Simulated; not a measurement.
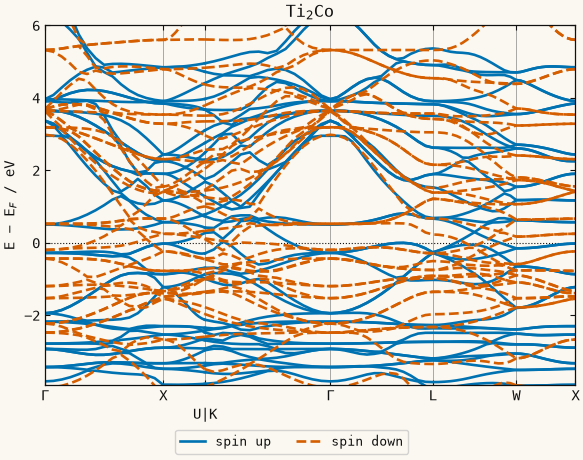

Band structure. Energies are counted from the Fermi level.

### Which Bravais lattice do the labels of the path belong to?

A face-centred cubic lattice: the path Γ–X–U|K–Γ–L–W–X runs through the special points of its Brillouin zone.

System: Ti₂Co, space group Fd-3m, 6 atoms in the cell, Ti2Co type; a = 5.06 Å, b = 5.06 Å, c = 5.06 Å, α = 60.00°, β = 60.00°, γ = 60.00°.

DFT r2SCAN, scalar-relativistic, plane waves, PAW, spin-polarised, 8×8×8 k mesh, Gaussian smearing of 0.05 eV.

### Metal, semiconductor or insulator?

A metal: bands cross the Fermi level along this path.

### Which levels at L lie nearest to the Fermi level?

At L the nearest levels lie 0.26 eV below and 0.23 eV above the Fermi level.

Run time: the run behind this (6 atoms in its input, 2 SCF iterations) took 63 s of wall time on 4 threads of Arm Neoverse V1, with a peak memory of 1.1 GiB. The host was shared, so the time is rough. The program was a development build.
